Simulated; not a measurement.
Consider Ta2O5.

Space group Pmmm; not relaxed (largest force 0.8 eV/Å); the calculation finds a residual pressure of about 3 GPa at this fixed cell. Spin-orbit coupling, left out here, splits and shifts the levels of such heavy elements, by tenths of an eV up to several eV.

```
Ta O
1.0
     3.67700    0.00000    0.00000
     0.00000    3.89700    0.00000
     0.00000    0.00000    6.21700
Ta O
2 5
Direct
  0.50000 0.00000 0.50000
  0.00000 0.00000 0.00000
  0.00000 0.00000 0.31900
  0.00000 0.00000 0.68100
  0.50000 0.50000 0.50000
  0.50000 0.00000 0.00000
  0.00000 0.50000 0.00000
```

Theory: DFT PBEsol, scalar-relativistic, plane waves, PAW.

Which states lie at the band edges, or at the Fermi level if it is a metal?

The top of the valence band: O 2p (over 95 %) by Löwdin projection on a minimal orbital set; in space O over 95 % and Ta little. The bottom of the conduction band: Ta 5d (85 %) by Löwdin projection on a minimal orbital set; in space Ta about 65 % and O about 35 %. The two measures disagree here: the projection uses a minimal set of atomic orbitals, while the spatial cells share out diffuse density by volume.

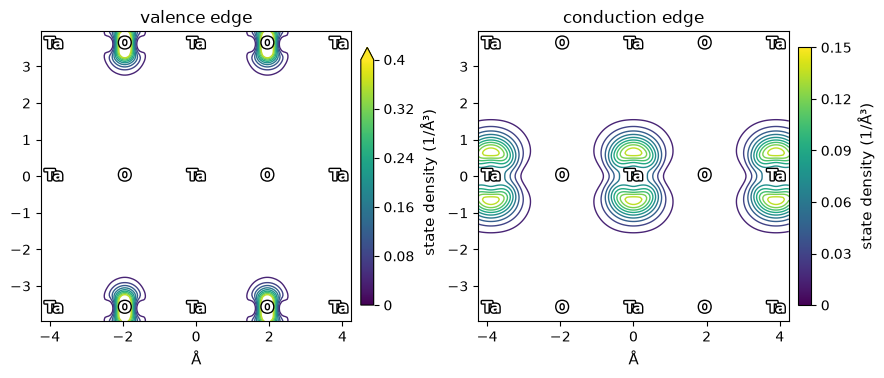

Computed densities of these states (windows −0.6 to 0.0 eV and +0.2 to +0.8 eV about the valence-band maximum) on the (101̄) plane of the conventional cell.

In a PAW calculation such maps are meaningful between the atoms, not at the nuclei.

Run times: of two timed runs behind this (inputs of 7 atoms), the shorter took 12 s of wall time and the longer 72 s, on 2 threads of Arm Neoverse N1. Launch command: `dft run input.yaml --threads 2 --pin off --max-ram 4096MiB --backend cpu --events-out ev --progress --plain --runs-dir out`. The hosts were shared, so the times are rough. The program was a development build.
